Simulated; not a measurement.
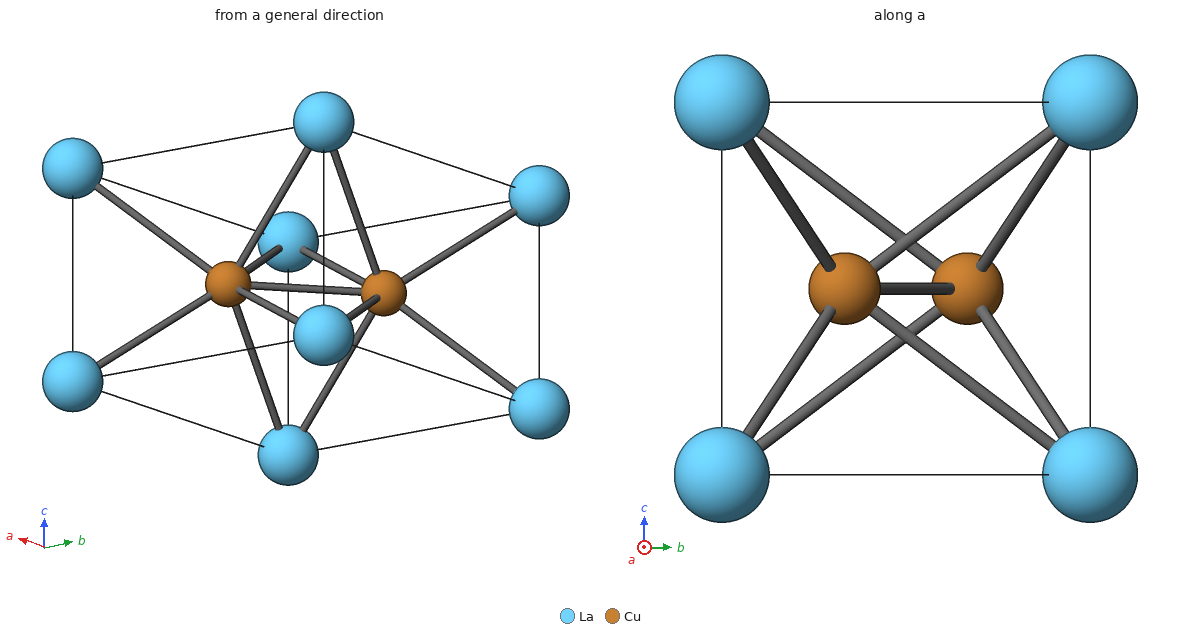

A ball-and-stick rendering, viewed from a general direction and along the a axis. Atoms at the boundary of the conventional unit cell (the box) are drawn once for each face, edge or corner they touch.

The lattice constants are a = 4.346 Å, b = 4.346 Å, c = 3.807 Å, α = 90.00°, β = 90.00°, γ = 120.00°.

Q: Read off the composition.

A: LaCu2. The cell holds 1 La, 2 Cu, counting shared atoms by their share.

Q: State the space group and its number.

A: P6/mmm (No. 191), with La on 1a and Cu on 2d.

Q: Name the structure type.

A: AlB₂ type.

Q: Does the bonding give isolated units, chains, sheets or a framework?

A: The bonds build a three-dimensional framework.

Origin of the cell: a structure as deposited in the Crystallography Open Database. Earlier steps of the study may have refined or changed the cell and positions. It was run through an electronic-structure code as a DFT input.

The run behind this (3 atoms in its input) took 61 s of wall time on one thread (processor not recorded). The command was `dft run input.yaml --threads 1 --pin off --max-ram 3072MiB --backend cpu --events-out ev --progress --plain --runs-dir out`. The program was a development build.
